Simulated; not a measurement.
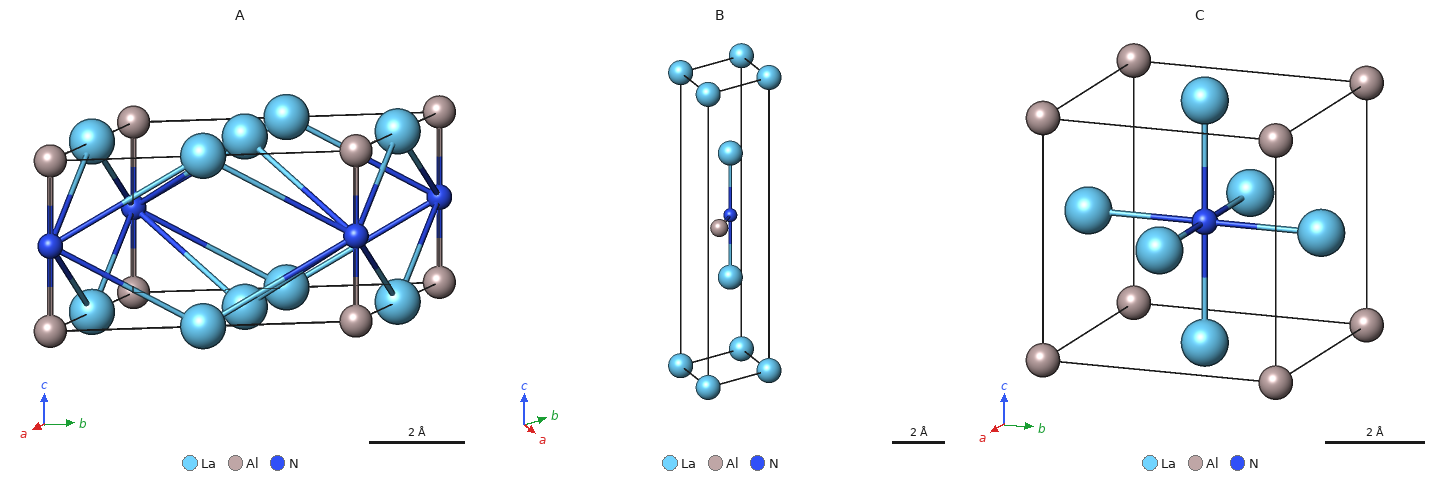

Three structures of La₃AlN, each relaxed to rest (conventional cells in solid outline, small ones repeated, each panel with its own scale). Method: DFT PBE, scalar-relativistic, plane waves, PAW, without spin polarisation.

Give the type and space group of each panel.

A: 5 atoms a cell on a primitive hexagonal lattice, P6/mmm; B: 5 atoms a cell on a primitive hexagonal lattice, P-6m2; C: cubic antiperovskite, Pm-3m.

Which of these is lowest in energy, and how far above it do the others lie?

C, then B (+434 meV/atom) and A (+1106 meV/atom), energies at zero smearing.

Collect the results in a table.

| panel | structure | E − E(lowest) (meV/atom) | volume (Å³/atom) | gap (eV) |
| --- | --- | --- | --- | --- |
| C | Pm-3m | 0 | 26.5 | metal |
| B | P-6m2 | 434 | 25.8 | metal |
| A | P6/mmm | 1106 | 28.4 | metal |

Some of these may be structure types tried for this composition rather than known phases, and the most stable form need not be among them. Gaps are taken on the k-mesh or band path of each run.

Wall time of the runs with 5 atoms in the input: PBE single point (2 runs), 2.4 to 2.9 min each; PBE cell relaxation, 8.1 min. They ran on one thread of Intel Xeon at 2.5 GHz (Skylake/Cascade Lake). This isn't a like-for-like benchmark. The hosts were shared, so the times are rough. The program was a development build.
